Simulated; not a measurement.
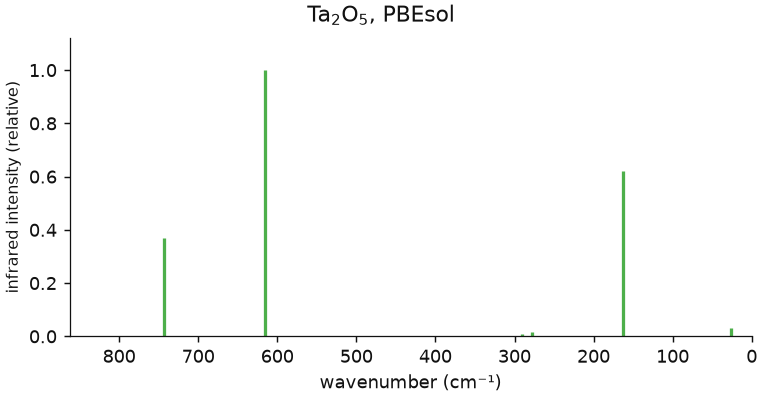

Plotted: infrared spectrum of the zone-centre phonons for Ta₂O₅, space group I4/mmm (No. 139). The spectrum is scaled to its strongest line. These are zero-field (TO) frequencies; inactive modes don't show. Modes with imaginary frequency are left out of the spectrum.

Structure:
```
CELL_PARAMETERS angstrom
-2.62043 2.62043 4.79132
2.62043 -2.62043 4.79132
2.62043 2.62043 -4.79132
ATOMIC_POSITIONS crystal
Ta 0.19665 0.19665 0.00000
Ta 0.80335 0.80335 0.00000
O 0.00000 0.00000 0.00000
O 0.50000 0.00000 0.00000
O 0.00000 0.50000 0.00000
O 0.00000 0.00000 0.50000
O 0.50000 0.50000 0.50000
```

Method: perturbation theory at the zone centre of a relaxed insulator, optical modes (intensities summed over a level), dielectric tensors and Born charges, a negative frequency is imaginary, spin-unpolarised plane waves. Level: PBEsol.

- periodic directions: 3
- potentials: PAW
- wave cutoff: 420 eV
- k mesh: 6×6×6

Question: Which are the strongest infrared lines?

Answer: The strongest infrared line is at 615.7 cm⁻¹, followed by 163.2 (62 % of it) and 743.5 (37 % of it).

The computed values:

```tsv
frequency (cm⁻¹)	degeneracy	infrared ((debye/Å)²/amu)
-178.4	1	0
-70.8	1	0
25.7	2	6.11
163.2	2	120
277.9	1	3.38
282.1	1	0
282.4	2	0
291.1	2	2.02
469.2	1	0
585.2	1	0
615.7	2	193
743.5	1	71.4
1037.7	1	0.242
```

Cost: the PBEsol phonon run behind this took 4.1 min (wall time) on 4 threads of AMD EPYC 7R43 (Zen 3), with a peak memory of 2.3 GiB. The command was `dft run input.yaml --threads 4 --pin off --max-ram 6451MiB --backend cpu --events-out ev --progress --plain --runs-dir out`. The host was shared with other jobs. The program was a development build.
